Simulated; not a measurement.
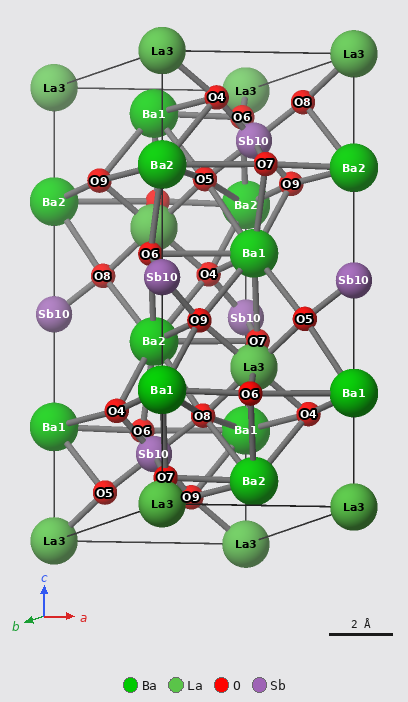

Fig. 1: The input geometry (ball-and-stick view of the cell 3 times as large as that of the calculation, set on its symmetry axes, seen at an oblique angle; atoms are numbered from 1 in the order of the input). An atom can appear more than once, as a periodic image.

**Geometry relaxation of Ba2LaSbO6 (part 1 of 2)**

- system: Ba2LaSbO6 (R-3, 10 atoms in the cell)
- method: DFT PBE+U, scalar-relativistic, plane waves, PAW, Ueff = 7 eV on O p, no spin polarisation

The structure derives from a Materials Project entry. Figures and captions count atoms from 1; the log counts them from 0 in places.

## The program's output
```
Ba: projections on atomic orbitals take those of the free atom [Kr 4d10] 5s2 5p6 6s2, of charge +0.00 (hamiltonian.pseudopotentials.projection_atoms); the dataset's partial waves leave at most 9.7e-6 of an orbital's norm unspanned inside its sphere
La: projections on atomic orbitals take those of the free atom [Kr 4d10] 4f0 5s2 5p6 5d1 6s2, of charge +0.00 (hamiltonian.pseudopotentials.projection_atoms); the dataset's partial waves leave at most 1.9e-5 of an orbital's norm unspanned inside its sphere
O: projections on atomic orbitals take those of the free atom [He] 2s2 2p4, of charge +0.00 (hamiltonian.pseudopotentials.projection_atoms); the dataset's partial waves leave at most 1.9e-8 of an orbital's norm unspanned inside its sphere
Sb: projections on atomic orbitals take those of the free atom [Kr] 4d10 5s2 5p3, of charge +0.00 (hamiltonian.pseudopotentials.projection_atoms); the dataset's partial waves leave at most 3.6e-6 of an orbital's norm unspanned inside its sphere
Engine: dft, aarch64-unknown-linux-gnu
Pseudopotentials: kind: paw
Pseudopotential: Ba, paw, valence charge 10, recommended cutoff 420 eV (normal), Ba.paw
Pseudopotential: La, paw, valence charge 11, recommended cutoff 420 eV (normal), La.paw
Pseudopotential: O, paw, valence charge 6, recommended cutoff 420 eV (normal), O.paw
Pseudopotential: Sb, paw, valence charge 15, recommended cutoff 420 eV (normal), Sb.paw
Functional definition: PBE
  parameter kappa = 0.804
  parameter beta = 0.06672455060314922
  exchange = pbe_x(kappa = kappa, mu = beta*pi^2/3)
  correlation = pbe_c(beta = beta)
Crystal: 10 atoms, lattice volume = 163.423 Å³
Basis set: ecut = 420 eV, 3179 PW (Γ), exchange–correlation on 90×90×90 points (8 copies of the dense FFT grid, shifted against one another)
Bands: 51, of which v1, the nominal top of the filled ones, is band 41 counted from 1 (40 counted from 0)
Symmetry: 6 space group operations
Space group: R-3 (ITA 148), of the structure as read, at distance tolerance 5.5e-5 Å
k-points: 40 of 216
Non-local potential: Ba, projectors of the file, l = 0: 3, l = 1: 2, l = 2: 2, l = 3: 2
Non-local potential: La, projectors of the file, l = 0: 3, l = 1: 2, l = 2: 2, l = 3: 3
Non-local potential: O, projectors of the file, l = 0: 2, l = 1: 2, l = 2: 1
Non-local potential: Sb, projectors of the file, l = 0: 2, l = 1: 2, l = 2: 2, l = 3: 2
PAW form: soft (Blöchl's): semilocal exchange-correlation on the pseudo side does not see the compensation charge
PAW one-centre angular grid: Ba, 194 points (default); XC on 64 Gauss nodes
PAW one-centre angular grid: La, 590 points (default); XC on 64 Gauss nodes
PAW one-centre angular grid: O, 110 points (default); XC on 64 Gauss nodes
PAW one-centre angular grid: Sb, 590 points (default); XC on 64 Gauss nodes
Initial density: superposition of atomic densities (chi_scale 0.1, normalization cell, long waves of neutral atoms under a Hubbard term (reshape's long-wave potential 0.01 eV rms, cloud 2.81 Å wide))
Initial wavefunctions: pseudopotential atomic-orbital guess
Functional: x = pbe(κ = 0.804, μ = 0.2195149727645171), c = pbe(β = 0.06672455060314922)
SCF iter   1: F=—  HF=-28033.519350 eV  |F-HF|=—  |Δ(HF+E_count)|=         —  Δρ=5.97e-2  dr2=1.54e1  ethr=3.10e-3  ⟨swp⟩=8.9  Hψ=9091  notcnv=0
preconditioner: auto → Resta (q_TF=auto, 2.432 Å⁻¹)  ε∞=4.7  [insulator: Δε(μ)=3.239 eV  Ē_g=13.162 eV  σ=0.020 eV  W_gap=1.00  n_scr=50 (ndim 8)  ℏωp=25.3 eV  f_vac=0.000  D(μ)=0.00/eV (n_scr^D=0)  ε∞_Penn≈4.7]
SCF iter   2: F=—  HF=-28034.181350 eV  |F-HF|=—  |Δ(HF+E_count)|=   6.62e-1  Δρ=3.66e-2  dr2=3.46e0  ethr=3.10e-3  ⟨swp⟩=5.8  Hψ=5052  notcnv=0  defer=133
SCF iter   3: F=—  HF=-28035.416955 eV  |F-HF|=—  |Δ(HF+E_count)|=    1.24e0  Δρ=3.18e-2  dr2=1.07e0  ethr=3.10e-3  ⟨swp⟩=4.3  Hψ=5723  notcnv=0  defer=112
SCF iter   4: F=—  HF=-28035.182041 eV  |F-HF|=—  |Δ(HF+E_count)|=   2.35e-1  Δρ=5.58e-3  dr2=3.31e-2  ethr=1.31e-3  ⟨swp⟩=4.7  Hψ=3982  notcnv=0  defer=106
SCF iter   5: F=—  HF=-28035.202731 eV  |F-HF|=—  |Δ(HF+E_count)|=   2.07e-2  Δρ=1.66e-3  dr2=3.44e-3  ethr=4.03e-5  ⟨swp⟩=5.1  Hψ=4658  notcnv=0  defer=97
SCF iter   6: F=—  HF=-28035.207100 eV  |F-HF|=—  |Δ(HF+E_count)|=   4.37e-3  Δρ=3.13e-4  dr2=2.19e-4  ethr=4.20e-6  ⟨swp⟩=2.3  Hψ=3406  notcnv=0  defer=97
SCF iter   7: F=—  HF=-28035.207273 eV  |F-HF|=—  |Δ(HF+E_count)|=   1.73e-4  Δρ=9.78e-5  dr2=1.60e-5  ethr=2.67e-7  ⟨swp⟩=2.4  Hψ=3821  notcnv=0  defer=97
SCF iter   8: F=—  HF=-28035.207371 eV  |F-HF|=—  |Δ(HF+E_count)|=   9.81e-5  Δρ=1.69e-5  dr2=5.25e-7  ethr=1.95e-8  ⟨swp⟩=2.0  Hψ=3647  notcnv=0  defer=97
SCF iter   9: F=-28035.207371 eV  HF=-28035.207371 eV  |F-HF|=3.21e-8  |Δ(HF+E_count)|=   4.70e-7  Δρ=7.39e-6  dr2=9.63e-8  ethr=1.22e-10  ⟨swp⟩=14.8  Hψ=12372  notcnv=0
SCF 1 converged in 9 iterations: F = -28035.207371 eV  dr2 = 9.63e-8
  greatest PAW one-centre occupation: 0.997 electrons in one spin orbital (limit 2), on the Sb atom at site 9 (counted from 0), in its partial waves of l = 2
relax step   1: F+E_penalty+E_count = -28035.20737114 eV  Δ(F+E_penalty+E_count) = +0.000e0 eV  max|allowed force component| = 5.486e-1 eV/Å  Δτ_max = 0.0000 Å  P = -0.046 GPa  Ω = 163.423 Å³  (9 SCF iters, dr2 threshold 1.00e-7 eV, accepted)
Crystal: 10 atoms, lattice volume = 167.104 Å³
Basis set: ecut = 420 eV, 3287 PW (Γ), exchange–correlation on 90×90×90 points (8 copies of the dense FFT grid, shifted against one another)
Initial density: handed on by an earlier stage of this run
Initial wavefunctions: those handed on with the density
iter 1 solved again at ethr=1.64e-4 eV; its pass at ethr=3.10e-3 eV (dr2=1.34e-1 eV) is discarded
SCF iter   1: F=—  HF=-28035.274130 eV  |F-HF|=—  |Δ(HF+E_count)|=         —  Δρ=8.44e-3  dr2=1.36e-1  ethr=1.64e-4  ⟨swp⟩=1.3  Hψ=10057  notcnv=0
preconditioner: auto → Resta (q_TF=auto, 2.423 Å⁻¹)  ε∞=4.1  [insulator: Δε(μ)=5.811 eV  Ē_g=13.694 eV  σ=0.020 eV  W_gap=1.00  n_scr=50 (ndim 8)  ℏωp=24.0 eV  f_vac=0.005  D(μ)=0.00/eV (n_scr^D=0)  ε∞_Penn≈4.1]
SCF iter   2: F=—  HF=-28035.247594 eV  |F-HF|=—  |Δ(HF+E_count)|=   2.65e-2  Δρ=4.31e-3  dr2=3.60e-2  ethr=1.64e-4  ⟨swp⟩=4.5  Hψ=3636  notcnv=0  defer=2
SCF iter   3: F=—  HF=-28035.240101 eV  |F-HF|=—  |Δ(HF+E_count)|=   7.49e-3  Δρ=1.51e-3  dr2=3.58e-3  ethr=4.39e-5  ⟨swp⟩=4.0  Hψ=3871  notcnv=0  defer=8
SCF iter   4: F=—  HF=-28035.239437 eV  |F-HF|=—  |Δ(HF+E_count)|=   6.63e-4  Δρ=4.22e-4  dr2=3.69e-4  ethr=4.37e-6  ⟨swp⟩=2.9  Hψ=3665  notcnv=0  defer=11
SCF iter   5: F=—  HF=-28035.239544 eV  |F-HF|=—  |Δ(HF+E_count)|=   1.06e-4  Δρ=8.04e-5  dr2=1.54e-5  ethr=4.50e-7  ⟨swp⟩=2.0  Hψ=3977  notcnv=0  defer=11
SCF iter   6: F=-28035.239552 eV  HF=-28035.239552 eV  |F-HF|=4.73e-7  |Δ(HF+E_count)|=   8.32e-6  Δρ=2.01e-5  dr2=6.26e-7  ethr=1.22e-9  ⟨swp⟩=6.9  Hψ=11399  notcnv=0
SCF 2 converged in 6 iterations: F = -28035.239552 eV  dr2 = 6.26e-7
relax step   2: F+E_penalty+E_count = -28035.23955233 eV  Δ(F+E_penalty+E_count) = -3.218e-2 eV  max|allowed force component| = 2.890e-1 eV/Å  Δτ_max = 0.0730 Å  P = -2.103 GPa  Ω = 167.104 Å³  energy of the carried Pulay correction = -9.865e-3 eV  (6 SCF iters, dr2 threshold 1.00e-6 eV, accepted)
Crystal: 10 atoms, lattice volume = 163.142 Å³
Basis set: ecut = 420 eV, 3197 PW (Γ), exchange–correlation on 90×90×90 points (8 copies of the dense FFT grid, shifted against one another)
iter 1 solved again at ethr=1.10e-4 eV; its pass at ethr=3.10e-3 eV (dr2=9.04e-2 eV) is discarded
SCF iter   1: F=—  HF=-28035.291347 eV  |F-HF|=—  |Δ(HF+E_count)|=         —  Δρ=8.41e-3  dr2=9.27e-2  ethr=1.10e-4  ⟨swp⟩=1.7  Hψ=9608  notcnv=0
preconditioner: auto → Resta (q_TF=auto, 2.433 Å⁻¹)  ε∞=4.3  [insulator: Δε(μ)=5.793 eV  Ē_g=13.407 eV  σ=0.020 eV  W_gap=1.00  n_scr=50 (ndim 8)  ℏωp=24.3 eV  f_vac=0.000  D(μ)=0.00/eV (n_scr^D=0)  ε∞_Penn≈4.3]
SCF iter   2: F=—  HF=-28035.278973 eV  |F-HF|=—  |Δ(HF+E_count)|=   1.24e-2  Δρ=4.61e-3  dr2=3.04e-2  ethr=1.10e-4  ⟨swp⟩=2.3  Hψ=2473  notcnv=0
SCF iter   3: F=—  HF=-28035.275673 eV  |F-HF|=—  |Δ(HF+E_count)|=   3.30e-3  Δρ=7.55e-4  dr2=8.69e-4  ethr=3.70e-5  ⟨swp⟩=3.1  Hψ=3565  notcnv=0
SCF iter   4: F=—  HF=-28035.275959 eV  |F-HF|=—  |Δ(HF+E_count)|=   2.85e-4  Δρ=4.85e-4  dr2=2.96e-4  ethr=1.06e-6  ⟨swp⟩=2.0  Hψ=3959  notcnv=0
SCF iter   5: F=—  HF=-28035.275938 eV  |F-HF|=—  |Δ(HF+E_count)|=   2.09e-5  Δρ=7.29e-5  dr2=7.08e-6  ethr=3.61e-7  ⟨swp⟩=2.0  Hψ=3240  notcnv=0
SCF iter   6: F=-28035.275945 eV  HF=-28035.275945 eV  |F-HF|=3.63e-7  |Δ(HF+E_count)|=   7.43e-6  Δρ=1.75e-5  dr2=4.57e-7  ethr=1.22e-9  ⟨swp⟩=8.5  Hψ=10057  notcnv=0
SCF 3 converged in 6 iterations: F = -28035.275945 eV  dr2 = 4.57e-7
relax step   3: F+E_penalty+E_count = -28035.27594536 eV  Δ(F+E_penalty+E_count) = -3.639e-2 eV  max|allowed force component| = 3.570e-1 eV/Å  Δτ_max = 0.0787 Å  P = +0.127 GPa  Ω = 163.142 Å³  energy of the carried Pulay correction = +7.623e-4 eV  (6 SCF iters, dr2 threshold 1.00e-6 eV, accepted)
Crystal: 10 atoms, lattice volume = 162.500 Å³
iter 1 solved again at ethr=5.30e-5 eV; its pass at ethr=3.10e-3 eV (dr2=4.35e-2 eV) is discarded
SCF iter   1: F=—  HF=-28035.327447 eV  |F-HF|=—  |Δ(HF+E_count)|=         —  Δρ=3.97e-3  dr2=4.47e-2  ethr=5.30e-5  ⟨swp⟩=1.6  Hψ=8577  notcnv=0
preconditioner: auto → Resta (q_TF=auto, 2.434 Å⁻¹)  ε∞=4.3  [insulator: Δε(μ)=5.750 eV  Ē_g=13.480 eV  σ=0.020 eV  W_gap=1.00  n_scr=50 (ndim 8)  ℏωp=24.4 eV  f_vac=0.003  D(μ)=0.00/eV (n_scr^D=0)  ε∞_Penn≈4.3]
SCF iter   2: F=—  HF=-28035.317566 eV  |F-HF|=—  |Δ(HF+E_count)|=   9.88e-3  Δρ=2.13e-3  dr2=1.28e-2  ethr=5.30e-5  ⟨swp⟩=3.0  Hψ=3712  notcnv=0
SCF iter   3: F=—  HF=-28035.314249 eV  |F-HF|=—  |Δ(HF+E_count)|=   3.32e-3  Δρ=4.11e-4  dr2=2.27e-4  ethr=1.56e-5  ⟨swp⟩=3.1  Hψ=3609  notcnv=0
SCF iter   4: F=—  HF=-28035.314396 eV  |F-HF|=—  |Δ(HF+E_count)|=   1.47e-4  Δρ=2.66e-4  dr2=9.30e-5  ethr=2.76e-7  ⟨swp⟩=2.0  Hψ=3404  notcnv=0
SCF iter   5: F=—  HF=-28035.314382 eV  |F-HF|=—  |Δ(HF+E_count)|=   1.38e-5  Δρ=4.00e-5  dr2=2.55e-6  ethr=1.13e-7  ⟨swp⟩=2.0  Hψ=3262  notcnv=0
SCF iter   6: F=-28035.314385 eV  HF=-28035.314385 eV  |F-HF|=1.33e-7  |Δ(HF+E_count)|=   2.67e-6  Δρ=9.85e-6  dr2=1.43e-7  ethr=1.22e-9  ⟨swp⟩=7.8  Hψ=9444  notcnv=0
SCF 4 converged in 6 iterations: F = -28035.314385 eV  dr2 = 1.43e-7
relax step   4: F+E_penalty+E_count = -28035.31438494 eV  Δ(F+E_penalty+E_count) = -3.844e-2 eV  max|allowed force component| = 4.337e-2 eV/Å  Δτ_max = 0.0681 Å  P = +0.688 GPa  Ω = 162.500 Å³  energy of the carried Pulay correction = +2.508e-3 eV  (6 SCF iters, dr2 threshold 1.00e-6 eV, accepted)
Crystal: 10 atoms, lattice volume = 163.320 Å³
iter 1 solved again at ethr=1.24e-6 eV; its pass at ethr=3.10e-3 eV (dr2=1.01e-3 eV) is discarded
SCF iter   1: F=—  HF=-28035.315133 eV  |F-HF|=—  |Δ(HF+E_count)|=         —  Δρ=6.75e-4  dr2=1.03e-3  ethr=1.24e-6  ⟨swp⟩=2.0  Hψ=9178  notcnv=0
preconditioner: auto → Resta (q_TF=auto, 2.432 Å⁻¹)  ε∞=4.2  [insulator: Δε(μ)=5.707 eV  Ē_g=13.510 eV  σ=0.020 eV  W_gap=1.00  n_scr=50 (ndim 8)  ℏωp=24.3 eV  f_vac=0.002  D(μ)=0.00/eV (n_scr^D=0)  ε∞_Penn≈4.2]
SCF iter   2: F=—  HF=-28035.314918 eV  |F-HF|=—  |Δ(HF+E_count)|=   2.14e-4  Δρ=3.08e-4  dr2=2.43e-4  ethr=1.24e-6  ⟨swp⟩=2.5  Hψ=3238  notcnv=0
SCF iter   3: F=—  HF=-28035.314971 eV  |F-HF|=—  |Δ(HF+E_count)|=   5.28e-5  Δρ=1.29e-4  dr2=2.43e-5  ethr=2.96e-7  ⟨swp⟩=2.0  Hψ=3005  notcnv=0
SCF iter   4: F=—  HF=-28035.314969 eV  |F-HF|=—  |Δ(HF+E_count)|=   2.57e-6  Δρ=3.52e-5  dr2=1.51e-6  ethr=2.96e-8  ⟨swp⟩=2.0  Hψ=3277  notcnv=0
SCF iter   5: F=-28035.314970 eV  HF=-28035.314970 eV  |F-HF|=3.56e-8  |Δ(HF+E_count)|=   9.15e-7  Δρ=5.26e-6  dr2=5.32e-8  ethr=1.22e-9  ⟨swp⟩=7.4  Hψ=9118  notcnv=0
SCF 5 converged in 5 iterations: F = -28035.314970 eV  dr2 = 5.32e-8
relax step   5: F+E_penalty+E_count = -28035.31496959 eV  Δ(F+E_penalty+E_count) = -5.846e-4 eV  max|allowed force component| = 1.019e-2 eV/Å  Δτ_max = 0.0071 Å  P = +0.014 GPa  Ω = 163.320 Å³  energy of the carried Pulay correction = +2.789e-4 eV  (5 SCF iters, dr2 threshold 1.00e-6 eV, accepted)
Crystal: 10 atoms, lattice volume = 163.365 Å³
iter 1 solved again at ethr=1.27e-7 eV; its pass at ethr=3.10e-3 eV (dr2=1.04e-4 eV) is discarded
SCF iter   1: F=—  HF=-28035.314852 eV  |F-HF|=—  |Δ(HF+E_count)|=         —  Δρ=1.64e-4  dr2=1.10e-4  ethr=1.27e-7  ⟨swp⟩=2.0  Hψ=7779  notcnv=0
preconditioner: auto → Resta (q_TF=auto, 2.432 Å⁻¹)  ε∞=4.2  [insulator: Δε(μ)=5.712 eV  Ē_g=13.496 eV  σ=0.020 eV  W_gap=1.00  n_scr=50 (ndim 8)  ℏωp=24.3 eV  f_vac=0.002  D(μ)=0.00/eV (n_scr^D=0)  ε∞_Penn≈4.2]
SCF iter   2: F=—  HF=-28035.314822 eV  |F-HF|=—  |Δ(HF+E_count)|=   2.94e-5  Δρ=8.70e-5  dr2=3.42e-5  ethr=1.27e-7  ⟨swp⟩=2.4  Hψ=2555  notcnv=0
SCF iter   3: F=—  HF=-28035.314812 eV  |F-HF|=—  |Δ(HF+E_count)|=   1.02e-5  Δρ=3.02e-5  dr2=1.30e-6  ethr=4.17e-8  ⟨swp⟩=2.0  Hψ=3000  notcnv=0
SCF iter   4: F=—  HF=-28035.314907 eV  |F-HF|=—  |Δ(HF+E_count)|=   9.50e-5  Δρ=1.07e-5  dr2=1.83e-7  ethr=1.59e-9  ⟨swp⟩=2.0  Hψ=3245  notcnv=0
SCF iter   5: F=-28035.314907 eV  HF=-28035.314907 eV  |F-HF|=7.96e-9  |Δ(HF+E_count)|=   4.12e-8  Δρ=2.20e-6  dr2=1.10e-8  ethr=1.52e-11  ⟨swp⟩=4.3  Hψ=9435  notcnv=0
SCF 6 converged in 5 iterations: F = -28035.314907 eV  dr2 = 1.10e-8
relax step   6: F+E_penalty+E_count = -28035.31490719 eV  Δ(F+E_penalty+E_count) = +6.240e-5 eV  max|allowed force component| = 2.106e-3 eV/Å  Δτ_max = 0.0026 Å  P = -0.004 GPa  Ω = 163.365 Å³  energy of the carried Pulay correction = +1.576e-4 eV  (5 SCF iters, dr2 threshold 1.25e-8 eV, accepted)
Initial wavefunctions: pseudopotential atomic-orbital guess (no wavefunctions were taken with the density)
iter 1 solved again at ethr=9.66e-8 eV; its pass at ethr=3.10e-3 eV (dr2=7.92e-5 eV) is discarded
SCF iter   1: F=—  HF=-28035.314587 eV  |F-HF|=—  |Δ(HF+E_count)|=         —  Δρ=4.83e-5  dr2=2.58e-7  ethr=9.66e-8  ⟨swp⟩=3.9  Hψ=15794  notcnv=0
preconditioner: auto → Resta (q_TF=auto, 2.432 Å⁻¹)  ε∞=4.2  [insulator: Δε(μ)=5.712 eV  Ē_g=13.492 eV  σ=0.020 eV  W_gap=1.00  n_scr=50 (ndim 8)  ℏωp=24.3 eV  f_vac=0.002  D(μ)=0.00/eV (n_scr^D=0)  ε∞_Penn≈4.2]
SCF iter   2: F=—  HF=-28035.314708 eV  |F-HF|=—  |Δ(HF+E_count)|=   1.21e-4  Δρ=2.47e-5  dr2=6.99e-8  ethr=3.14e-10  ⟨swp⟩=2.2  Hψ=3637  notcnv=0
SCF iter   3: F=—  HF=-28035.314717 eV  |F-HF|=—  |Δ(HF+E_count)|=   8.38e-6  Δρ=2.01e-6  dr2=4.96e-9  ethr=8.53e-11  ⟨swp⟩=2.0  Hψ=3365  notcnv=0
SCF iter   4: F=—  HF=-28035.314717 eV  |F-HF|=—  |Δ(HF+E_count)|=  3.75e-10  Δρ=5.61e-7  dr2=5.74e-10  ethr=6.04e-12  ⟨swp⟩=2.0  Hψ=3363  notcnv=0
SCF iter   5: F=-28035.314717 eV  HF=-28035.314717 eV  |F-HF|=8.73e-11  |Δ(HF+E_count)|=   1.43e-9  Δρ=2.05e-7  dr2=9.67e-11  ethr=1.00e-12  ⟨swp⟩=5.1  Hψ=8543  notcnv=0
SCF 7 converged in 5 iterations: F = -28035.314717 eV  dr2 = 9.67e-11
relax step   7: F+E_penalty+E_count = -28035.31471652 eV  Δ(F+E_penalty+E_count) = +1.907e-4 eV  max|allowed force component| = 2.105e-3 eV/Å  Δτ_max = 0.0000 Å  P = -0.006 GPa  Ω = 163.365 Å³  stress off target by 1.52e-2 GPa  SCF on the basis re-selected at this cell (its energy is not comparable with the rows above)  (5 SCF iters)
```

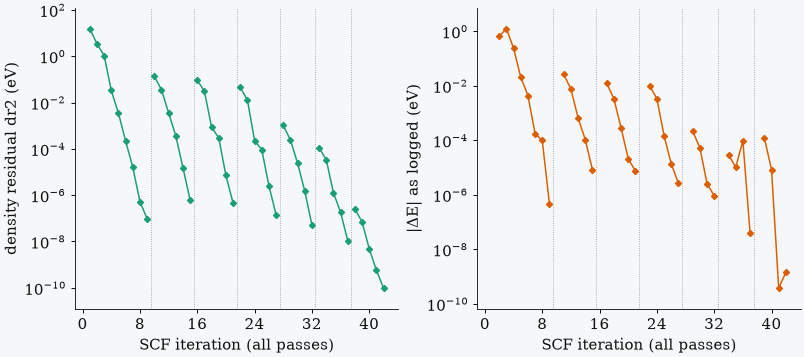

Fig. 2: Convergence of the self-consistent field: density residual dr2 and size of the energy change against the SCF iteration. The dotted lines part the SCF passes of the relaxation: geometry steps, rejected trials and re-solves on a re-selected basis. The 7 passes take 5 to 9 iterations each, 42 in all.

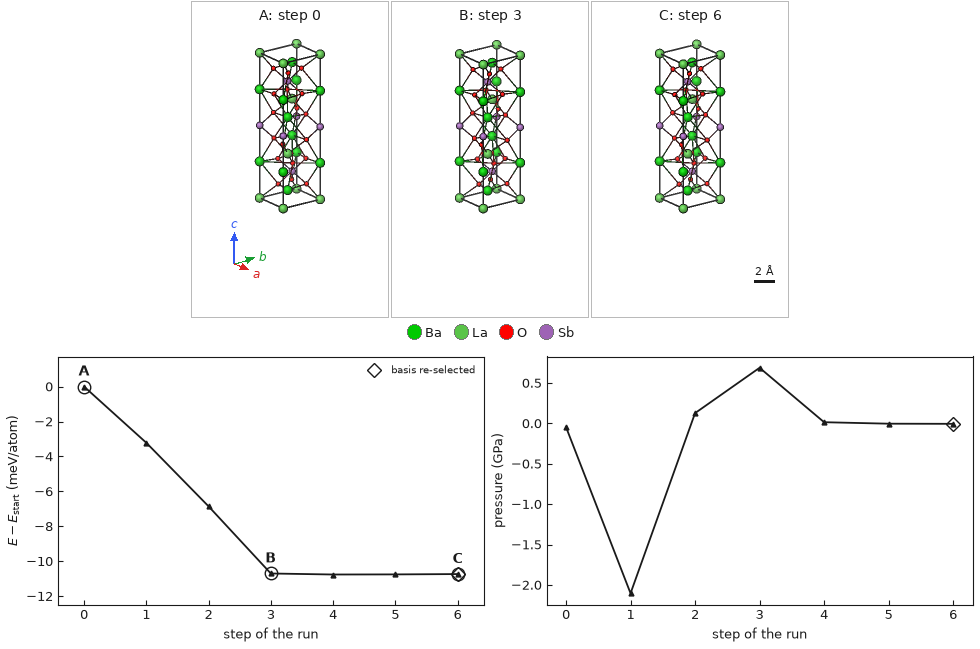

Fig. 3: Frames of the relaxation (ball-and-stick view of the cell 3 times as large as that of the calculation, set on its symmetry axes, seen slightly off an axis) above the curves, on which the letters mark them (the first geometry is step 0 here and step 1 in the log).

The PBE+U cell relaxation behind this (10 atoms in its input) took 28 s of wall time on 8 threads of Arm Neoverse V1, with a peak memory of 1.2 GiB. Launch command: `dft run input.yaml --threads 8 --pin off --max-ram 14336MiB --backend cpu --events-out ev --progress --plain --runs-dir out`. The host was shared with other jobs. The program was a development build.
